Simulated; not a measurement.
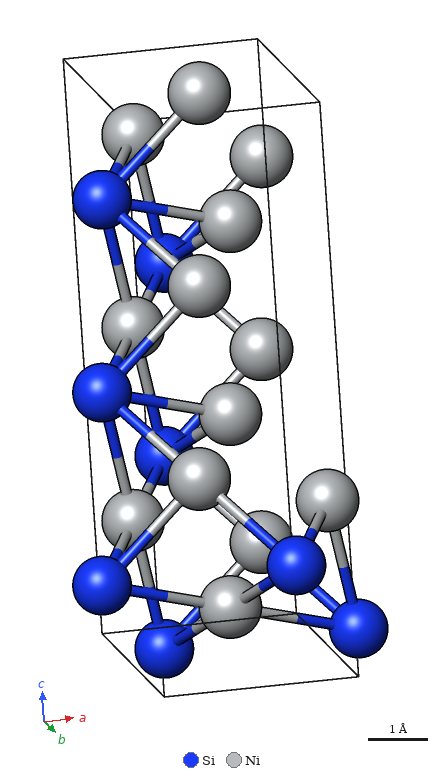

The image is a ball-and-stick drawing of a crystal, viewed from a general direction. Thin lines show the conventional unit cell, with boundary atoms drawn in all their periodic places.

Edges and angles: a = 3.46 Å, b = 3.46 Å, c = 10.41 Å, α = 90.00°, β = 93.81°, γ = 90.00°.

Bonds shown: Ni–Ni up to 2.28 Å, Ni–Si up to 3.06 Å (cut-off distances).

> What ratio of elements does the structure have?

SiNi3. The cell holds 3 Si, 9 Ni, counting shared atoms by their share.

> What space-group symmetry does the structure have?

Pm (No. 6).

> How do the bonded atoms link up through the crystal?

The bonds build a three-dimensional framework.

The structure was taken from a structure as deposited in the Crystallography Open Database. The cell was then strained or its atoms displaced on purpose. An electronic-structure calculation with the program was run on it.

At this level of theory the cell isn't at rest (compressed, at 5 GPa and force components up to 3.3 eV/Å), so its distances can differ from those at equilibrium, the more so the softer the solid.

Cost: the PBEsol single point behind this (12 atoms in its input) took 3.6 min (wall time) on 2 threads of Arm Neoverse V1, with a peak memory of 2.1 GiB. The command was `dft run input.yaml --threads 2 --pin off --max-ram 5120MiB --backend cpu --events-out ev --progress --plain --runs-dir out`. The host was shared, and the program was a development build.
